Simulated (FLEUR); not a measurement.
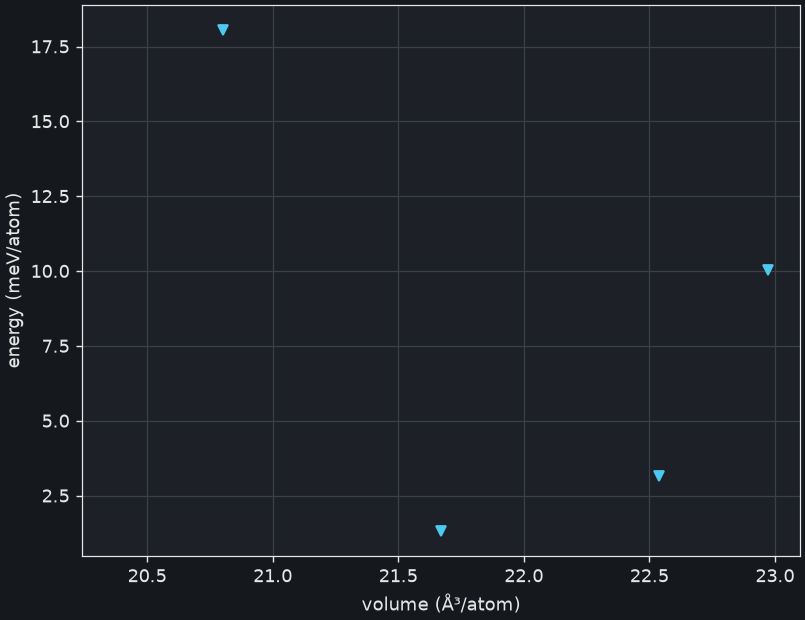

Plotted: energy against volume for TiSe₂, space group P-3m1 (No. 164).

Starting cell:
```xyz
3
Lattice="3.5360 0.0000 0.0000 -1.7680 3.0623 0.0000 0.0000 0.0000 6.0040" Properties=species:S:1:pos:R:3 pbc="T T T"
Se    1.7680    1.0208    4.4718
Se    0.0000    2.0415    1.5322
Ti    0.0000    0.0000    0.0000
```

Calculation (FLEUR MaX-R8.1 (later development tree)): all-electron LAPW DFT, no spin polarisation; energies at scaled volumes of the given cell, shape and fractions fixed, counted from the fit's minimum, third-order Birch-Murnaghan fit. Level: PW91.

k mesh 9×9×5; occupations Fermi–Dirac; smearing width 0.05 eV; potentials all electron; program settings basis FLAPW, kmax 3.96 1/bohr.

The point at volume 20.37 Å³/atom is left out of the plot. What does the calculation give there?

| volume (Å³/atom) | energy (meV/atom) |
| --- | --- |
| 20.37 | 34.88 |

Note: shape and atomic fractions are frozen while scaling, which makes layered, chain and framework solids too stiff.
